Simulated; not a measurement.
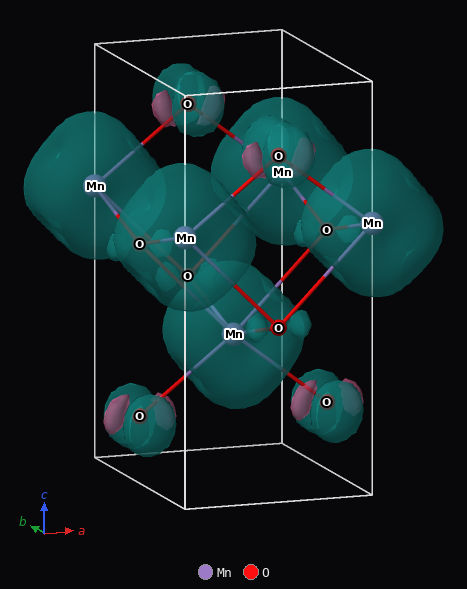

Figure. MnO2. Isosurfaces of the spin density (up minus down) at +0.08 (teal) and −0.08 e/Å³ (pink), seen slightly off an axis. Sticks mark near contacts.

Space group Pmmn; a cell that goes back to a database of computed crystals (as listed there, or changed since), not necessarily the ambient phase; not relaxed (largest force 0.8 eV/Å); computed pressure about −7 GPa in this cell; spin-polarised.

Computed with Kohn-Sham DFT of a periodic cell, PBE, built-in PAW.

Describe the spin distribution.

The largest spin moments sit on Mn: +2.4 μB (×2) in one cell of 6 atoms, with smaller moments on other sites: O (up to +0.12 μB): parallel main moments (a ferromagnetic arrangement) in this solution. The cell of the calculation (6 atoms) carries 6.0 μB of net spin moment.

Time and hardware: the PBE single point behind this (6 atoms in its input) took 12 s on 2 threads of Arm Neoverse V1, with a peak memory of 0.45 GiB. The host was shared, and the program was a development build.
